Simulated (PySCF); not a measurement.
# Energy of I along an even scaling of the cell

System: I (1 atom in the cell).
Method: Kohn-Sham DFT of a periodic cell in Gaussian orbitals, PBEsol, DZVP-MOLOPT-SR/GTH-PBE, no spin polarisation (PySCF 2.14.0).

The 7 runs differ only in the geometry, by an even scaling of the cell at fixed fractional positions. The structure derives from a Materials Project entry.

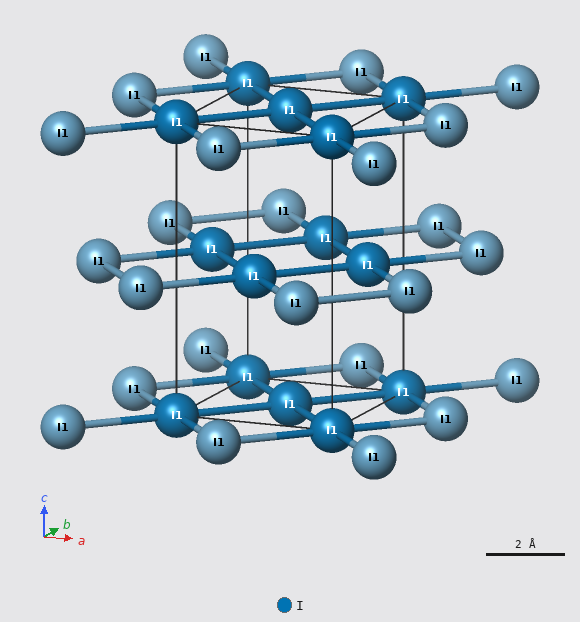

Figure 1. The structure of run 4 (ball-and-stick view of the cell 4 times as large as that of the calculation, set on its symmetry axes, seen slightly off an axis; neighbours outside the cell are drawn fainter; atoms are numbered from 1 in the order of the input).

**Input of run 4**
```python
import json
import numpy as np
from pyscf.pbc import gto, scf, dft, df

cell = gto.Cell()
cell.a = '''
  0.0000000000    2.3656004428    3.9098401324
  2.1922454667    0.0000000000    3.9098401324
  2.1922454667    2.3656004428    0.0000000000'''
cell.atom = '''
I    0.0000000000    0.0000000000    0.0000000000'''
cell.unit = 'A'
cell.basis = 'DZVP-MOLOPT-SR-GTH-q7'
cell.pseudo = 'GTH-PBE-q7'
cell.ke_cutoff = 50  # hartree
cell.exp_to_discard = 0.02
cell.precision = 1e-08
cell.space_group_symmetry = True
cell.symmorphic = False
cell.max_memory = 2940  # MB
cell.verbose = 4
cell.build()

res = {}
kpts = cell.make_kpts([10, 10, 10], space_group_symmetry=True, time_reversal_symmetry=True)
cell.space_group_symmetry = False  # the mesh holds the operations; no search on the supercells of the integral code
mf = dft.KRKS(cell, kpts, xc='pbesol')
mf = mf.multigrid_numint()
mf = mf.smearing(sigma=0.00183747, method='fermi')  # hartree
mf.conv_tol = 1e-07
mf.max_cycle = 60

mf.kernel()
res.update(converged=bool(mf.converged), e_tot=mf.e_tot, nelec=cell.nelectron, nao=cell.nao, mesh=list(map(int, cell.mesh)), a=cell.lattice_vectors().tolist(), coords=cell.atom_coords().tolist(),
           mo_energy=[np.real(x).tolist() for x in mf.mo_energy], mo_occ=[np.real(x).tolist() for x in mf.mo_occ])
res.update(e_free=mf.e_free, e_zero=mf.e_zero)
res.update(kpts=kpts.kpts_scaled_ibz.tolist(), weights=kpts.weights_ibz.tolist())
res['parts'] = {k: float(np.real(v)) for k, v in mf.scf_summary.items() if np.isscalar(v)}
json.dump(res, open('results.json', 'w'))
if not mf.converged:
    raise SystemExit('SCF not converged')

print('levels (eV)')
for i, kp in enumerate(res['kpts'][:40]):
    print('k %7.4f %7.4f %7.4f  ' % tuple(kp), ' '.join('%.3f' % (x * 27.211386) for x in res['mo_energy'][i][:9]))

mf = mf.to_khf()  # unfold to the whole mesh
kpts = mf.kpts
# Mulliken populations
dm, s = np.asarray(mf.make_rdm1()), np.asarray(mf.get_ovlp())
sites = cell.aoslice_by_atom()[:, 2:]
tot = np.einsum('kij,kji->i', dm, s).real / len(kpts)
res['mulliken'] = [cell.atom_charge(i) - tot[a0:a1].sum() for i, (a0, a1) in enumerate(sites)]
print('Mulliken charges', np.round(res['mulliken'], 5))

# density of states, Gaussians of 0.15 eV
e = np.asarray(mf.mo_energy).real.reshape(1, -1) * 27.211386
ef = mf.get_fermi()
ef = np.max(ef) * 27.211386
x = np.arange(-15, 10.01, 0.1) + round(ef, 1)
dos = np.exp(-((x[:, None, None] - e) / 0.15) ** 2 / 2).sum(-1).T / (0.15 * np.sqrt(2 * np.pi) * len(kpts)) * 2
res.update(dos_e=x.tolist(), dos=dos.tolist())
for a, b in zip(x[::5], dos.T[::5]):
    print('%8.2f' % a, ' '.join('%9.4f' % y for y in b))

# density on a uniform mesh
grids = dft.gen_grid.UniformGrids(cell)
grids.mesh = [25, 25, 19]
grids.build()
ni = dft.numint.KNumInt()
rho = [ni.get_rho(cell, x, grids, kpts) for x in [dm]]
np.save('rho.npy', np.reshape(rho, (-1, *grids.mesh)))
res['done'] = True
json.dump(res, open('results.json', 'w'))
```

Command:
```bash
OMP_NUM_THREADS=2 python -u run.py > log
```

Lattice vectors (Å) and fractional positions of run 4:
```
   0.000000    2.365600    3.909840
   2.192245    0.000000    3.909840
   2.192245    2.365600    0.000000
I   0.000000  0.000000  0.000000
```

Run 6 has the same physical settings and fractional positions; its lattice vectors (Å) are:
```
   0.000000    2.396730    3.961291
   2.221094    0.000000    3.961291
   2.221094    2.396730    0.000000
```

**Results, with one run withheld**

| run | volume per atom (Å³) | free energy per atom, from the lowest run given (meV) |
| --- | --- | --- |
| 1 | 38.120 | 10.77 |
| 2 | 38.931 | 3.73 |
| 3 | 39.742 | 0.28 |
| 4 | 40.553 | 0.00 |
| 5 | 41.364 | 2.50 |
| 6 | 42.175 | ? |
| 7 | 42.986 | 14.53 |

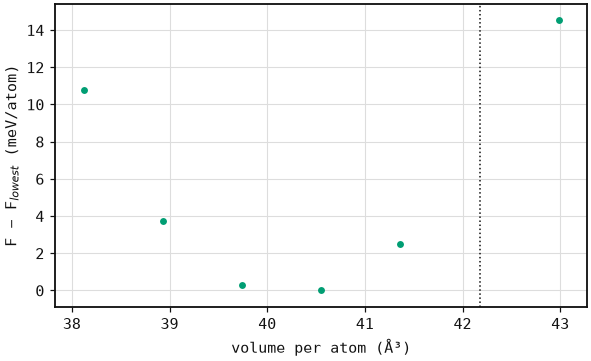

Figure 2. Free energy per atom of the runs given; the dotted line marks run 6.

Estimate the energy of run 6 from the others.

A cubic polynomial in V^(−2/3) (the Birch–Murnaghan form), fitted to the 6 runs given, misses them by under 0.01 meV per atom. With x = V^(−2/3) − 0.08517 Å⁻², it reads F = −0.24092 − 34.828 x + 1.116e+06 x² + 9.1063e+06 x³ (meV per atom). At run 6 it gives 7.44 meV per atom, and the run itself gives 7.44. The fit has its minimum at 40.221 Å³ per atom, where V d²F/dV² gives 28.7 GPa. Cell shape and fractional positions are held, so this is the stiffness under even scaling; the relaxed bulk modulus wasn't computed and can be far lower in a crystal of layers, chains or molecules like this one.

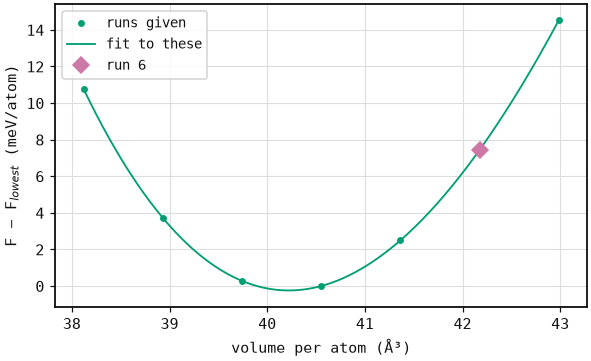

Figure 3. The fit and the withheld run.

**Output, shortened to warnings, some set-up lines, iterations and results (run 6)**
```
k-points in IBZ                         weights
[...]
cycle= 1 E= -11.4332374992923  delta_E= 0.0129  |g|= 0.45  |ddm|= 19.7
cycle= 2 E= -11.4346503605169  delta_E= -0.00141  |g|= 0.138  |ddm|= 3.18
cycle= 3 E= -11.4348322142508  delta_E= -0.000182  |g|= 0.00495  |ddm|= 0.883
cycle= 4 E= -11.4348318920004  delta_E= 3.22e-07  |g|= 0.000138  |ddm|= 0.0424
cycle= 5 E= -11.4348319664821  delta_E= -7.45e-08  |g|= 3.33e-05  |ddm|= 0.00508
    sigma = 0.00183747  Optimized mu = 0.127905349713  entropy = 0.117977773371
nelec by numeric integration = 7.000000000000007
    Total E(T) = -11.4348319454759  Free energy = -11.4350487260952  E0 = -11.4349403357855
Extra cycle  E= -11.4348319454759  delta_E= 2.1e-08  |g|= 1.27e-05  |ddm|= 0.00144
converged SCF energy = -11.4348319454759
levels (eV)
k  0.0000  0.0000  0.0000   -10.078 1.784 4.224 4.476 11.478 12.000 18.080 18.613 22.109
k -0.0000  0.5000  0.5000   -7.454 -0.464 -0.134 2.902 8.894 11.437 15.215 18.930 19.295
k -0.0000  0.6000  0.6000   -7.768 -0.179 0.024 2.841 9.909 11.905 14.837 17.038 20.671
k -0.0000  0.7000  0.7000   -8.515 0.654 0.659 2.622 11.677 13.291 14.944 15.764 19.618
k -0.0000  0.8000  0.8000   -9.316 1.835 1.985 2.259 11.445 15.419 15.794 16.037 16.061
k -0.0000  0.9000  0.9000   -9.886 1.920 3.335 3.563 11.258 12.948 14.252 17.091 17.619
k  0.5000 -0.0000  0.5000   -7.488 -0.761 0.152 3.174 8.992 12.328 14.492 18.466 19.439
k  0.5000  0.5000  0.0000   -9.853 -0.285 4.018 4.291 11.126 13.785 14.190 19.867 20.111
k  0.5000  0.5000  0.5000   -8.711 -1.552 1.986 5.081 10.846 13.712 15.643 16.896 19.873
k  0.5000  0.6000  0.1000   -9.664 -0.045 3.163 3.334 12.622 13.262 13.638 19.400 20.170
k  0.5000  0.7000  0.2000   -9.129 0.643 1.715 1.733 12.567 14.312 15.523 17.751 17.996
k  0.5000  0.8000  0.3000   -8.400 0.371 0.670 1.662 11.731 12.720 16.054 17.856 18.020
k  0.5000  0.8000  0.8000   -8.915 0.456 1.712 2.494 11.715 13.428 15.443 16.613 17.845
k  0.5000  0.9000  0.4000   -7.750 -0.475 0.210 2.701 10.077 11.710 14.894 18.349 19.175
k  0.5000  0.9000  0.9000   -8.794 -1.000 1.881 4.281 11.084 14.297 14.434 16.499 18.757
k  0.6000 -0.0000  0.6000   -7.843 -0.326 0.394 3.045 9.725 12.721 14.643 16.160 20.514
k  0.6000  0.1000  0.5000   -7.485 -0.735 0.123 3.140 8.954 12.487 13.955 18.430 20.290
k  0.6000  0.1000  0.6000   -7.642 -0.659 0.300 3.017 9.448 12.185 14.520 17.628 20.004
k  0.6000  0.2000  0.6000   -7.752 -0.449 0.184 2.730 10.070 11.972 14.348 18.386 19.924
k  0.6000  0.3000  0.3000   -8.522 0.738 0.920 1.914 11.621 12.255 15.088 17.797 19.243
k  0.6000  0.4000  0.4000   -8.526 -0.718 1.947 2.709 11.289 12.661 15.951 16.462 18.509
k  0.6000  0.5000  0.1000   -9.682 -0.076 3.281 3.525 12.470 13.173 13.746 18.898 19.292
k  0.6000  0.5000  0.5000   -8.620 -1.456 2.044 4.293 10.767 14.128 14.643 16.985 18.871
k  0.6000  0.6000  0.0000   -9.876 -0.134 4.037 4.308 11.159 13.105 14.780 19.509 19.717
k  0.6000  0.6000  0.1000   -9.769 -0.135 3.237 4.244 11.762 13.285 13.965 19.564 19.894
k  0.6000  0.6000  0.2000   -9.505 0.155 1.543 4.424 12.308 13.117 14.633 19.106 19.660
[...]
```

Notes on the run: Occupied band above Fermi level:. The cell holds an odd number of electrons but the run has no spin polarisation.

Timing: 7 timed runs behind this took 2.5 to 3.2 min of wall time each (median 2.6 min), on 2 threads of Intel Xeon at 2.5 GHz (Skylake/Cascade Lake). The hosts were shared with other jobs.
